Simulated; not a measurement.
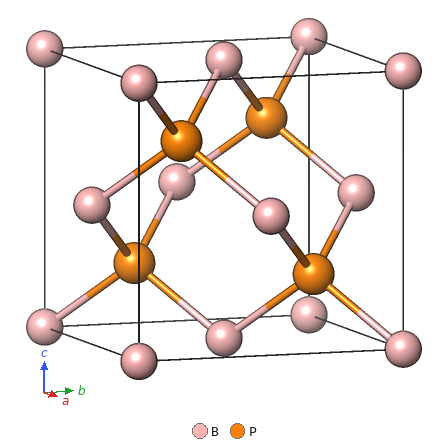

System: BP, space group F-43m (No. 216). The picture shows the conventional cell.

Structure:
```xyz
2
Lattice="0.0000 2.2113 2.2113 2.2113 0.0000 2.2113 2.2113 2.2113 0.0000" Properties=species:S:1:pos:R:3 pbc="T T T"
B     0.0000    0.0000    0.0000
P     3.3169    3.3169    3.3169
```

Computed with an electronic-structure code: optical phonons of an insulator on the approach to the zone centre along x, y and z with the field of polar modes, imaginary frequencies are negative; plane waves with PAW datasets. Level: PBE, no spin polarisation.

wave cutoff 420 eV; k mesh 10×10×10; occupations fixed; pressure 16 GPa.

Describe the result: the polar optical modes, transverse and longitudinal, approaching the zone centre along x.

The transverse (TO, twofold) lines lie at 869.5 and the longitudinal (LO) ones at 880.0 cm⁻¹, the same along x, y and z by the cubic symmetry.

```json
{"at": "x", "frequency (cm⁻¹)": "869.5", "degeneracy": "2", "dipole strength ((D/Å)²/amu)": "3.41"}
{"at": "x", "frequency (cm⁻¹)": "880.0", "degeneracy": "1", "dipole strength ((D/Å)²/amu)": "1.7"}
```

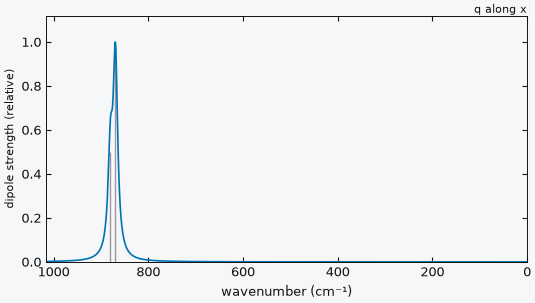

Lines are broadened by Lorentzians of 12 cm⁻¹ full width; the spectrum is scaled to its strongest line.

Note: a crossing between the sampled k points may be missed.

Cost: the PBE phonon run behind this took 20 s of wall time on one thread of AMD EPYC 7R43 (Zen 3), with a peak memory of 0.51 GiB. Launch command: `dft run input.yaml --threads 1 --pin off --max-ram 3072MiB --backend cpu --events-out ev --progress --plain --runs-dir out`. The host was shared with other jobs. The program was a development build.
